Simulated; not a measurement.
The calculation's input:

```
crystal:
  lattice:
    - [2.7319355903, -1.5789952091, 0.1224932961]
    - [2.7318551679, 1.5787033716, 0.1204910585]
    - [-0.2034927966, -0.0029142083, 4.6065914244]
  atoms:
    - { symbol: Mg, position: [0.9384704713, 0.0617343163, 8.4637e-06] }
    - { symbol: H, position: [0.272383449, 0.3939967482, 0.5639739575] }
    - { symbol: H, position: [0.6047699747, 0.7281625722, 0.4360218672] }
    - { symbol: O, position: [0.2723719462, 0.3946562914, 0.7741286824] }
    - { symbol: O, position: [0.6046191587, 0.7288350719, 0.2258670294] }
basis:
  ecutwfc: 420
kpoints:
  mp_grid: { grid: [8, 8, 4] }
hamiltonian:
  xc: pbe
  dispersion: d3bj
scf:
  occupations: { method: gaussian, width: 0.02 }
output:
  forces: true
  stress: true
  eigenvalues: true
  write_density: true
  write_potential: true
  elf: true
  volumetric_format: npy
relax:
  adjacent_minimum: "off"
  f_tol: 0.04
  max_steps: 70
  cell: { stress_tol: 0.2 }
```

Launched as:

```sh
dft run input.yaml --threads 2 --pin off --max-ram 5120MiB --backend cpu --events-out ev --progress --plain --runs-dir out
```

Below, planes, directions and counts refer to the conventional cell (a = 3.16 Å, b = 3.16 Å, c = 4.61 Å, α = 90.05°, β = 90.02°, γ = 120.00°).

The fields are those of the relaxed geometry.

Space group P-3m1; a structure from a database of computed crystals, not necessarily the ambient phase.

Theory: DFT PBE+D3(BJ), scalar-relativistic, plane waves, PAW.

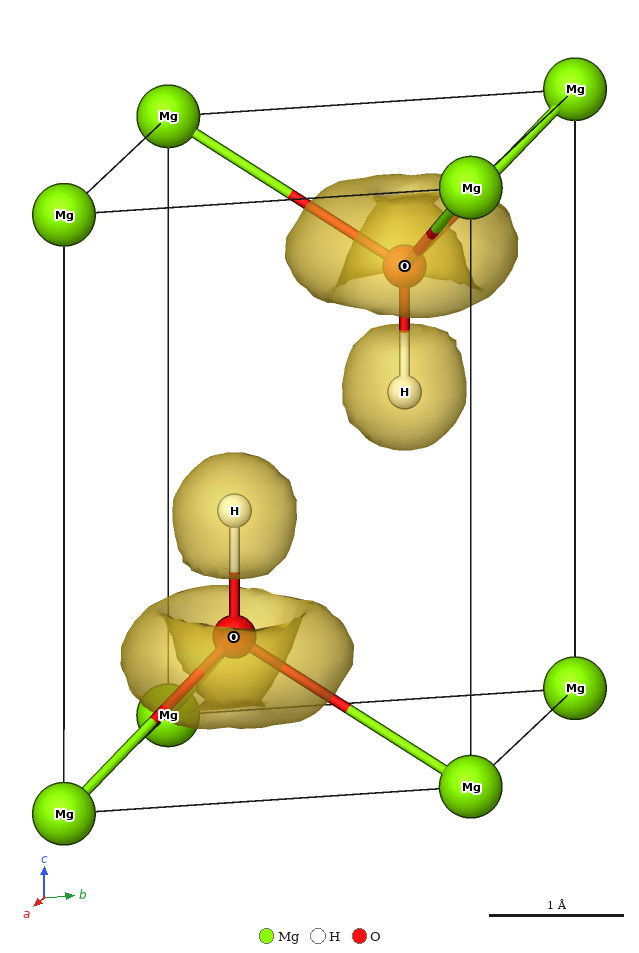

MgH2O2. Isosurface of the ELF at 0.8 (yellow), seen slightly off an axis. Core shells and regions of very low density are left out. Sticks mark near contacts.

**Where are the electrons localised?**

At this value the surface marks out two regions around hydrogen nuclei and two regions wrapped around O (the valence shell of each), counted in one cell of 5 atoms. Any copies at cell faces, edges or corners count once. Profiles from the grid: O–H (0.97 Å): the ELF climbs to about 1 towards the hydrogen, as it does in any bond to H; a covalent bond by its length. Mg–O (2.10 Å): the ELF peaks at about 0.85 in the valence shell of O, 0.6 Å from its nucleus, and is about 0.35 at the midpoint; a closed-shell, largely ionic contact.

Run time: the PBE+D3(BJ) cell relaxation behind this (5 atoms in its input) took 8.8 s of wall time on 2 threads of Intel Xeon Platinum 8223CL (Skylake/Cascade Lake), with a peak memory of 0.44 GiB. The host was shared with other jobs. The program was a development build.
